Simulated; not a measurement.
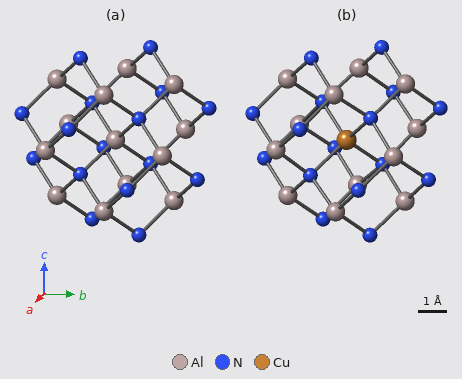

Left: perfect AlN. Right: the same region with one point defect, after relaxing the atoms in a supercell of 32 sites. The picture is a ball-and-stick view of the atoms within 3.8 Å of one point, seen slightly off an axis.

The calculation used an electronic-structure code, DFT PBE, scalar-relativistic, plane waves, PAW. Settings: plane-wave cutoff 420 eV; k-point mesh 2 × 2 × 2; occupations gaussian; smearing width 0.01 eV; mesh shifted by (0.5, 0.5, 0.5); collinear spin. The cell is small and the k-mesh coarse, so the numbers are rough. A uniform background neutralises the charged cell. The axes drawn are those of the host's conventional cell.

Q: What kind of defect was made?

A: An aluminium atom is replaced by copper.

The charge state of the cell is +1.

Q: What does the relaxation do around it?

A: In the host the Al atom has 4 N at 1.91 Å; the Cu atom ends with 4 N at 1.96 Å. Of the host's atoms, a nitrogen atom moves furthest from its site, by 0.06 Å. The cell's net moment is 3.00 μB.

Wall time of the runs with 32 atoms in the input, where recorded: PBE single point, 1.1 s on 4 threads of AMD EPYC 9R45 (Zen 5); PBE relaxation, 37 s on 4 threads (processor not recorded). The times give a sense of scale, and aren't a controlled comparison. Some machines were shared, and the program was a development build.
